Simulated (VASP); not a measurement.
**Geometry relaxation of SnAu (part 2 of 2)**

SnAu (P6₃/mmc, 4 atoms in the cell); Kohn-Sham DFT of a periodic cell, LDA, VASP PAW LDA potentials, recommended, no spin polarisation (VASP 6.6.1); cutoff 600 eV, 12×12×7 k-mesh, methfessel-paxton of 0.1 eV. The structure derives from an entry of the Crystallography Open Database.

Geometry of the input (Å; fractional positions):
```
4.2892  -0.0000  -0.0000
-2.1446  3.7145  0.0000
0.0000  0.0000  5.5243
Sn 0.3333  0.6667  0.2500
Sn 0.6667  0.3333  0.7500
Au 0.0000  0.0000  0.0000
Au 0.0000  0.0000  0.5000
```

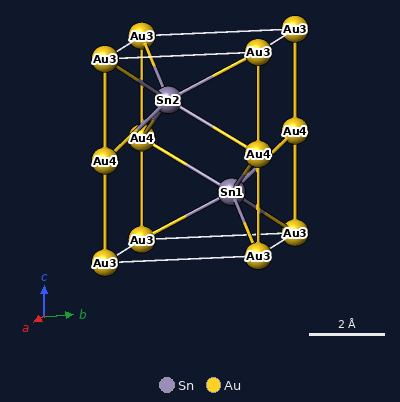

Figure 1. The geometry at step 1 of the log (ball-and-stick view of the cell of the calculation, seen slightly off an axis; atoms are numbered from 1 in the order of the input).

Parts of OUTCAR, continued:
```
  FORCE on cell =-STRESS in cart. coord.  units (eV):
  Direction    XX          YY          ZZ          XY          YZ          ZX
  --------------------------------------------------------------------------------------
  -------------------------------------------------------------------------------------
  Total        0.0252862      0.0252862      0.0178064      0.0000000      0.0000000      0.0000000
  in kB        0.4603019      0.4603019      0.3241418      0.0000000      0.0000000      0.0000000
  external PRESSURE =       0.4149152 kB  Pullay stress =       0.0000000 kB

 VOLUME and BASIS-vectors are now :
 -----------------------------------------------------------------------------
  energy-cutoff  :      600.00
  volume of cell :       88.01
      direct lattice vectors                 reciprocal lattice vectors
     4.289165980  0.000000000  0.000000000     0.233145559  0.134606651  0.000000000
    -2.144582990  3.714526700  0.000000000     0.000000000  0.269213302  0.000000000
     0.000000000  0.000000000  5.524265822     0.000000000  0.000000000  0.181019530

 POSITION                                       TOTAL-FORCE (eV/Angst)
 -----------------------------------------------------------------------------------
     -0.00000      2.47635      1.38107        -0.000000      0.000000      0.000000
      2.14458      1.23818      4.14320         0.000000     -0.000000      0.000000
      0.00000      0.00000      0.00000        -0.000000      0.000000      0.000000
      0.00000      0.00000      2.76213        -0.000000      0.000000      0.000000
 -----------------------------------------------------------------------------------
    total drift:                               -0.000000      0.000000      0.000000

  FREE ENERGIE OF THE ION-ELECTRON SYSTEM (eV)
  ---------------------------------------------------
  free  energy   TOTEN  =       -18.6587215029 eV

  energy  without entropy=      -18.6578231423  energy(sigma->0) =      -18.65842205

--------------------------------------- Ionic step        2  -------------------------------------------

 number of electron      50.0000009 magnetization

------------------------ aborting loop because EDIFF is reached ----------------------------------------

  FORCE on cell =-STRESS in cart. coord.  units (eV):
  Direction    XX          YY          ZZ          XY          YZ          ZX
  --------------------------------------------------------------------------------------
  -------------------------------------------------------------------------------------
  Total       -0.0144291     -0.0144291     -0.0230338      0.0000000      0.0000000     -0.0000000
  in kB       -0.2624462     -0.2624462     -0.4189542      0.0000000      0.0000000     -0.0000000
  external PRESSURE =      -0.3146155 kB  Pullay stress =       0.0000000 kB

 VOLUME and BASIS-vectors are now :
 -----------------------------------------------------------------------------
  energy-cutoff  :      600.00
  volume of cell :       88.09
      direct lattice vectors                 reciprocal lattice vectors
     4.290474039  0.000000000  0.000000000     0.233074479  0.134565613 -0.000000000
    -2.145237019  3.715659512 -0.000000000     0.000000000  0.269131226  0.000000000
     0.000000000  0.000000000  5.525452195    -0.000000000  0.000000000  0.180980663

 POSITION                                       TOTAL-FORCE (eV/Angst)
 -----------------------------------------------------------------------------------
     -0.00000      2.47711      1.38136         0.000000     -0.000000     -0.000000
      2.14524      1.23855      4.14409         0.000000      0.000000      0.000000
      4.29047      0.00000      0.00000        -0.000000      0.000000      0.000000
      4.29047      0.00000      2.76273        -0.000000      0.000000      0.000000
 -----------------------------------------------------------------------------------
    total drift:                               -0.000000      0.000000      0.000000

  FREE ENERGIE OF THE ION-ELECTRON SYSTEM (eV)
  ---------------------------------------------------
  free  energy   TOTEN  =       -18.6587233733 eV

  energy  without entropy=      -18.6577940145  energy(sigma->0) =      -18.65841359

--------------------------------------- Ionic step        3  -------------------------------------------

 number of electron      50.0000009 magnetization

 Free energy of the ion-electron system (eV)
  ---------------------------------------------------
  ext. energy  EPLUGINS =         0.00000000
  ---------------------------------------------------
  free energy    TOTEN  =       -18.65872704 eV

  energy without entropy =      -18.65781197  energy(sigma->0) =      -18.65842201

 E-fermi :   8.6670     XC(G=0): -11.4373     alpha+bet :-13.5870

 val. band max:        8.6568349807   @ k =   0.1667   0.1667   0.4286
 cond. band min:       8.6836579636   @ k =   0.4167   0.1667   0.2857
 fundamental gap:      0.0268229829
 Fermi energy:         8.6669687182

 k-point     1 :       0.0000    0.0000    0.0000
  band No.  band energies     occupation
      1     -12.9102      2.00000
      2     -12.9102      2.00000
      3     -12.8904      2.00000
      4     -12.8904      2.00000
      5     -12.8824      2.00000
      6     -12.8824      2.00000
      7     -12.8647      2.00000
      8     -12.8469      2.00000
      9     -12.8409      2.00000
     10     -12.8409      2.00000
     11      -2.5369      2.00000
     12       1.7736      2.00000
     13       2.0309      2.00000
     14       2.2567      2.00000
     15       2.2567      2.00000
     16       2.2637      2.00000
     17       3.1129      2.00000
     18       3.1129      2.00000
     19       3.7911      2.00000
     20       3.7911      2.00000
     21       4.7554      2.00000
     22       4.7554      2.00000
     23       7.6951      2.00000
     24       9.5288     -0.00000
     25       9.5288     -0.00000
     26      11.5799      0.00000
     27      11.8015      0.00000
     28      12.0590      0.00000
     29      12.0590      0.00000
     30      12.7657      0.00000

 k-point     2 :       0.0833    0.0000    0.0000
  band No.  band energies     occupation
      1     -12.9101      2.00000
      2     -12.9086      2.00000
      3     -12.8905      2.00000
      4     -12.8892      2.00000
      5     -12.8841      2.00000
      6     -12.8815      2.00000
      7     -12.8630      2.00000
      8     -12.8458      2.00000
      9     -12.8433      2.00000
     10     -12.8409      2.00000
     11      -2.4544      2.00000
     12       1.5907      2.00000
     13       1.7694      2.00000
     14       2.2647      2.00000
     15       2.3505      2.00000
     16       2.7700      2.00000
     17       3.0843      2.00000
     18       3.1241      2.00000
     19       3.7604      2.00000
     20       3.8054      2.00000
     21       4.7494      2.00000
     22       4.7560      2.00000
     23       7.6758      2.00000
     24       8.6400      1.43825
     25       9.2492     -0.00000
     26      10.9622      0.00000
     27      12.2397      0.00000
     28      12.4154      0.00000
     29      12.7261      0.00000
     30      12.9589      0.00000

 k-point     3 :       0.1667    0.0000    0.0000
  band No.  band energies     occupation
      1     -12.9096      2.00000
      2     -12.9046      2.00000
      3     -12.8921      2.00000
      4     -12.8866      2.00000
      5     -12.8858      2.00000
      6     -12.8792      2.00000
      7     -12.8585      2.00000
      8     -12.8494      2.00000
      9     -12.8432      2.00000
     10     -12.8410      2.00000
     11      -2.2098      2.00000
     12       1.1382      2.00000
     13       1.7533      2.00000
     14       2.2782      2.00000
     15       2.5993      2.00000
     16       2.9998      2.00000
     17       3.1708      2.00000
     18       3.4363      2.00000
     19       3.6855      2.00000
     20       3.8449      2.00000
     21       4.7341      2.00000
     22       4.7578      2.00000
     23       7.2098      2.00000
     24       7.6144      2.00000
     25       8.6297      1.58433
     26      10.2605     -0.00000
     27      12.3615      0.00000
     28      12.5972      0.00000
     29      13.1887      0.00000
     30      13.3735      0.00000

 k-point     4 :       0.2500   -0.0000    0.0000
  band No.  band energies     occupation
      1     -12.9089      2.00000
      2     -12.9013      2.00000
      3     -12.8977      2.00000
      4     -12.8849      2.00000
      5     -12.8811      2.00000
      6     -12.8759      2.00000
      7     -12.8554      2.00000
      8     -12.8531      2.00000
      9     -12.8412      2.00000
     10     -12.8407      2.00000
     11      -1.8139      2.00000
     12       0.7760      2.00000
     13       1.7110      2.00000
     14       2.2776      2.00000
     15       2.8588      2.00000
     16       2.9487      2.00000
     17       3.2755      2.00000
     18       3.6384      2.00000
     19       3.9000      2.00000
     20       4.1092      2.00000
     21       4.7147      2.00000
     22       4.7605      2.00000
     23       5.9257      2.00000
     24       7.4940      2.00000
     25       7.9390      2.00000
     26       9.5399     -0.00000
     27      11.3534      0.00000
     28      12.8360      0.00000
     29      12.9527      0.00000
     30      13.6608      0.00000

 k-point     5 :       0.3333   -0.0000    0.0000
  band No.  band energies     occupation
      1     -12.9081      2.00000
      2     -12.9038      2.00000
      3     -12.9019      2.00000
      4     -12.8813      2.00000
      5     -12.8763      2.00000
      6     -12.8728      2.00000
      7     -12.8575      2.00000
      8     -12.8482      2.00000
      9     -12.8414      2.00000
     10     -12.8393      2.00000
     11      -1.2952      2.00000
     12       0.5170      2.00000
     13       1.5987      2.00000
     14       2.2584      2.00000
     15       2.6512      2.00000
     16       3.1603      2.00000
     17       3.4335      2.00000
     18       3.8514      2.00000
     19       3.9563      2.00000
     20       4.3647      2.00000
     21       4.6968      2.00000
     22       4.7636      2.00000
     23       5.3895      2.00000
     24       7.2729      2.00000
     25       7.3193      2.00000
     26       8.7714     -0.05829
     27      10.3064     -0.00000
     28      12.5463      0.00000
     29      13.2498      0.00000
     30      13.6788      0.00000

 [... the levels of 18 k-points are left out ...]

 k-point    24 :       0.3333   -0.0000    0.1429
  band No.  band energies     occupation
      1     -12.9065      2.00000
      2     -12.9064      2.00000
      3     -12.8965      2.00000
      4     -12.8834      2.00000
      5     -12.8777      2.00000
      6     -12.8714      2.00000
      7     -12.8596      2.00000
      8     -12.8469      2.00000
      9     -12.8431      2.00000
     10     -12.8388      2.00000
     11      -1.1929      2.00000
     12       0.4763      2.00000
     13       1.7256      2.00000
     14       2.3332      2.00000
     15       2.6754      2.00000
     16       2.9926      2.00000
     17       3.4564      2.00000
     18       3.7374      2.00000
     19       3.9117      2.00000
     20       4.3307      2.00000
     21       4.5680      2.00000
     22       4.6525      2.00000
     23       5.3122      2.00000
     24       7.5929      2.00000
     25       7.6234      2.00000
     26       8.2144      2.00000
     27      10.8535      0.00000
     28      12.3674      0.00000
     29      12.4306      0.00000
     30      12.9396      0.00000

 [... further k-points ...]

------------------------ aborting loop because EDIFF is reached ----------------------------------------

  FORCE on cell =-STRESS in cart. coord.  units (eV):
  Direction    XX          YY          ZZ          XY          YZ          ZX
  --------------------------------------------------------------------------------------
  -------------------------------------------------------------------------------------
  Total       -0.0001190     -0.0001190     -0.0087367     -0.0000000      0.0000000      0.0000000
  in kB       -0.0021644     -0.0021644     -0.1589684     -0.0000000      0.0000000      0.0000000
  external PRESSURE =      -0.0544324 kB  Pullay stress =       0.0000000 kB

 VOLUME and BASIS-vectors are now :
 -----------------------------------------------------------------------------
  energy-cutoff  :      600.00
  volume of cell :       88.05
      direct lattice vectors                 reciprocal lattice vectors
     4.289877132  0.000000000  0.000000000     0.233106909  0.134584337 -0.000000000
    -2.144938566  3.715142576 -0.000000000     0.000000000  0.269168674  0.000000000
     0.000000000  0.000000000  5.524910817    -0.000000000  0.000000000  0.180998397

 POSITION                                       TOTAL-FORCE (eV/Angst)
 -----------------------------------------------------------------------------------
     -0.00000      2.47676      1.38123        -0.000000      0.000000     -0.000000
      2.14494      1.23838      4.14368         0.000000     -0.000000      0.000000
      0.00000      0.00000      5.52491         0.000000     -0.000000      0.000000
      0.00000      0.00000      2.76246        -0.000000     -0.000000      0.000000
 -----------------------------------------------------------------------------------
    total drift:                               -0.000000      0.000000      0.000000

  FREE ENERGIE OF THE ION-ELECTRON SYSTEM (eV)
  ---------------------------------------------------
  free  energy   TOTEN  =       -18.6587270388 eV

  energy  without entropy=      -18.6578119665  energy(sigma->0) =      -18.65842201

 reached required accuracy - stopping structural energy minimisation
```

CONTCAR:
```
SnAu
   1.00000000000000
     4.2898771324365947    0.0000000000000000    0.0000000000000000
    -2.1449385662182974    3.7151425758296566   -0.0000000000000000
     0.0000000000000000    0.0000000000000000    5.5249108171398058
  Sn              Au
     2     2
Direct
     0.3333333332999970    0.6666666667000030    0.2500000000000000
     0.6666666667000030    0.3333333332999970    0.7500000000000000
     0.0000000000000000    0.0000000000000000    1.0000000000000000
     0.0000000000000000    0.0000000000000000    0.5000000000000000

  0.00000000E+00  0.00000000E+00  0.00000000E+00
  0.00000000E+00  0.00000000E+00  0.00000000E+00
  0.00000000E+00  0.00000000E+00  0.00000000E+00
  0.00000000E+00  0.00000000E+00  0.00000000E+00
```

Trajectory as extended XYZ (Å, eV, eV/Å), 3 frames, from step=0 to step=2:
```
4
Lattice="4.2892 0.0000 0.0000 -2.1446 3.7145 0.0000 0.0000 0.0000 5.5243" Properties=species:S:1:pos:R:3:forces:R:3 step=0 energy=-18.65872
Sn    0.0000    2.4764    1.3811    0.0000   0.0000   0.0000
Sn    2.1446    1.2382    4.1432    0.0000   0.0000   0.0000
Au    0.0000    0.0000    0.0000    0.0000   0.0000   0.0000
Au    0.0000    0.0000    2.7621    0.0000   0.0000   0.0000
4
Lattice="4.2905 0.0000 0.0000 -2.1452 3.7157 -0.0000 0.0000 0.0000 5.5255" Properties=species:S:1:pos:R:3:forces:R:3 step=1 energy=-18.65872
Sn    0.0000    2.4771    1.3814    0.0000   0.0000   0.0000
Sn    2.1452    1.2386    4.1441    0.0000   0.0000   0.0000
Au    4.2905    0.0000    0.0000    0.0000   0.0000   0.0000
Au    4.2905    0.0000    2.7627    0.0000   0.0000   0.0000
4
Lattice="4.2899 0.0000 0.0000 -2.1449 3.7151 -0.0000 0.0000 0.0000 5.5249" Properties=species:S:1:pos:R:3:forces:R:3 step=2 energy=-18.65873
Sn    0.0000    2.4768    1.3812    0.0000   0.0000   0.0000
Sn    2.1449    1.2384    4.1437    0.0000   0.0000   0.0000
Au    0.0000    0.0000    5.5249    0.0000   0.0000   0.0000
Au    0.0000    0.0000    2.7625    0.0000   0.0000   0.0000
```

Time and hardware: the LDA cell relaxation behind this (4 atoms in its input) needed 5.4 min (wall time) on one MPI rank of Intel Xeon Platinum 8259CL (Skylake/Cascade Lake). The command was `mpirun -np 1 vasp_std > vasp.out`. The host was shared with other jobs, which can slow a run.
